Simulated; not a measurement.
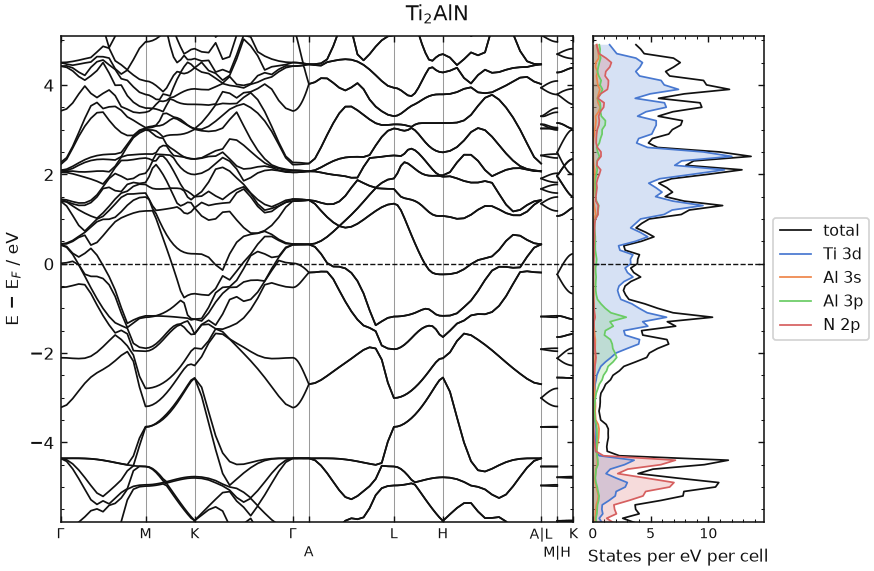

Band structure and density of states of Ti₂AlN, space group P6_3/mmc (No. 194), 8 atoms in the cell. Level of theory: DFT PBE, scalar-relativistic, plane waves, PAW, no spin polarisation, 12×12×4 k mesh. Energies are counted from the Fermi level. The partial curves are projected on Löwdin-orthogonalised atomic shells.

A metal: bands cross the Fermi level along this path. At K the nearest levels lie 0.67 eV below and 0.22 eV above the Fermi level. The density of states at the Fermi level is about 3.7 per eV and cell (mean within 0.25 eV), or 0.47 per atom. By projected weight, the states within 0.3 eV of the Fermi level are Ti 3d (85 %).

Run time: the PBE single point behind this (8 atoms in its input) took 1.7 min on one thread of Arm Neoverse V1, with a peak memory of 0.65 GiB. The host was shared, so the time is rough. The program was a development build.
